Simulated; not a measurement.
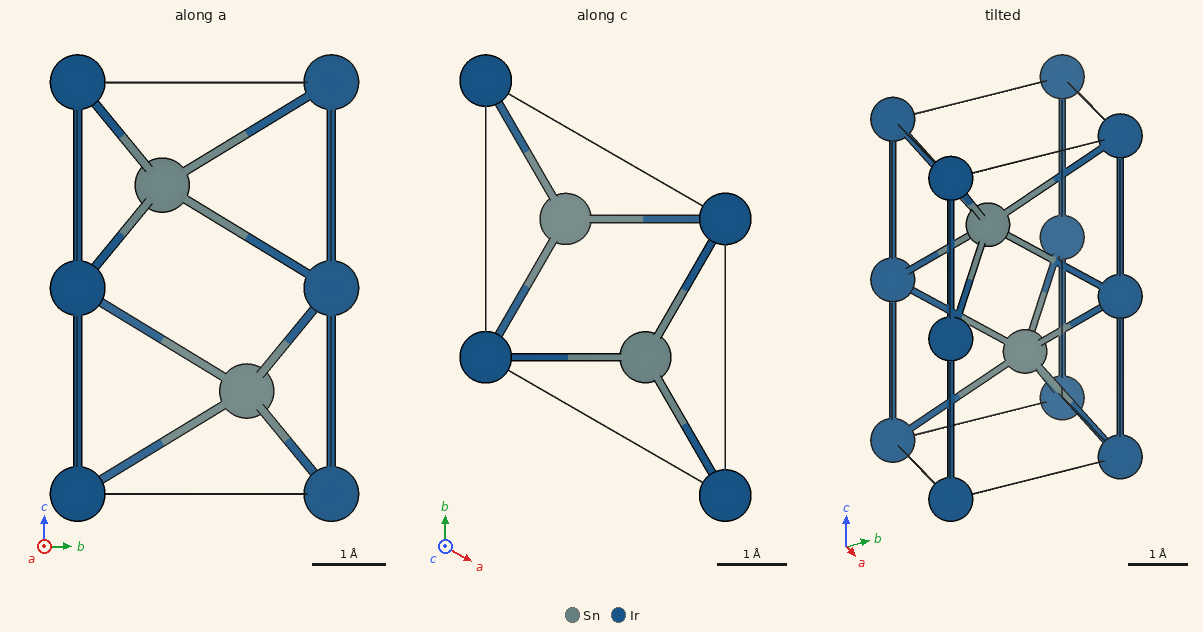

Ball-and-stick drawing of the structure, looking along the a axis, along the c axis and slightly off an axis. The edges of the conventional unit cell are marked.

Caption:

- The structure is one of SnIr.
- The symmetry is that of P6_3/mmc (No. 194), on a primitive hexagonal lattice.
- The prototype is nickel arsenide (NiAs) type.
- The cell has 4 atoms, namely 2 Sn, 2 Ir.
- Each Sn atom is coordinated by six Ir in a distorted trigonal prismatic arrangement at about 2.7 Å. Each Ir has six Sn and two Ir in a distorted cubic arrangement (about 2.7 Å to Sn, 2.8 Å to Ir).
- The bonds build a three-dimensional framework.

Origin of the cell: a structure as deposited in the Crystallography Open Database. The geometry comes from a coarse first relaxation with DFT PBE, scalar-relativistic, plane waves, PAW.

Run time: the PBE cell relaxation behind this (4 atoms in its input) took 14 s of wall time on one thread of Arm Neoverse V2, with a peak memory of 0.37 GiB. The host was shared, so the time is rough. The program was a development build.
